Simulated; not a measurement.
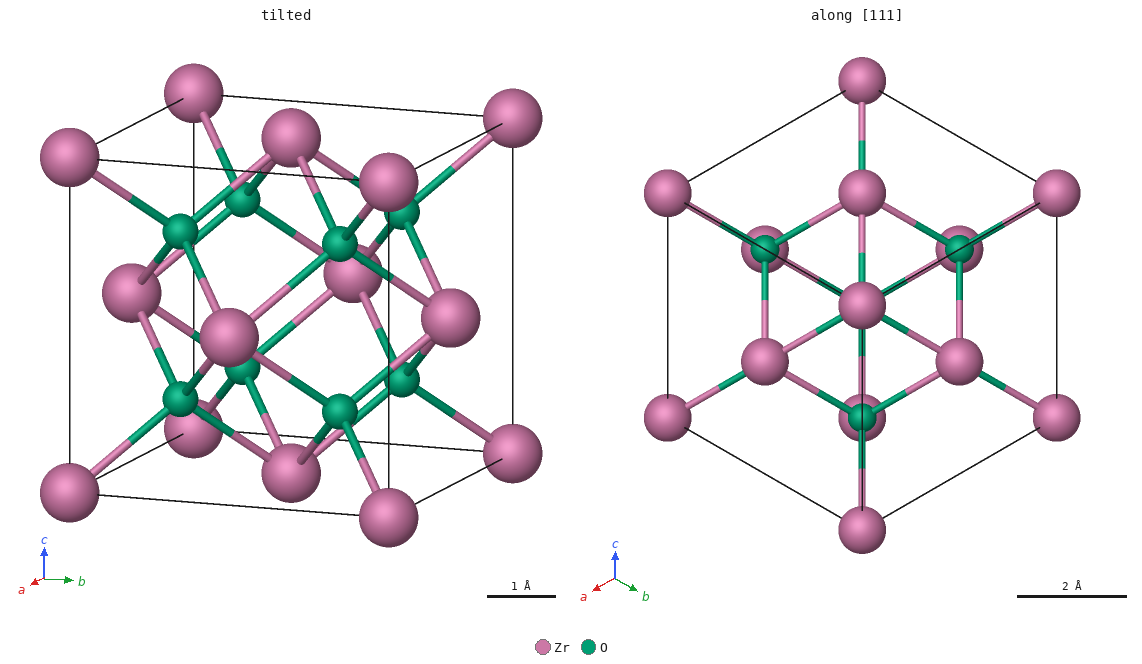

We look at a ball-and-stick model of the crystal slightly off an axis and along [111]. Lines trace the edges of the conventional unit cell. Cell: a = 5.064 Å, b = 5.064 Å, c = 5.064 Å, α = 90.00°, β = 90.00°, γ = 90.00°.

What can be read from this drawing?

- Formula: ZrO2.
- Space group Fm-3m (No. 225), lattice face-centred cubic.
- The prototype is fluorite (CaF₂ type).
- In the cell are 4 Zr, 8 O, which makes 4 formula units.
- Each Zr atom is coordinated by eight O in a cubic arrangement at about 2.2 Å. The neighbours of O are four Zr in a tetrahedral arrangement at about 2.2 Å. Not all metal-metal contacts are counted.
- The bonds build a three-dimensional framework.

Origin of the cell: a structure listed in the Materials Project. Earlier steps of the study may have refined or changed the cell and positions. An electronic-structure calculation with the program was run on it.

A run of the calculation behind this (6 atoms in its input, 2 SCF iterations) took 18 s on one thread of AMD EPYC (Zen 3), with a peak memory of 0.38 GiB. The host was shared, so the time is rough. The program was a development build.
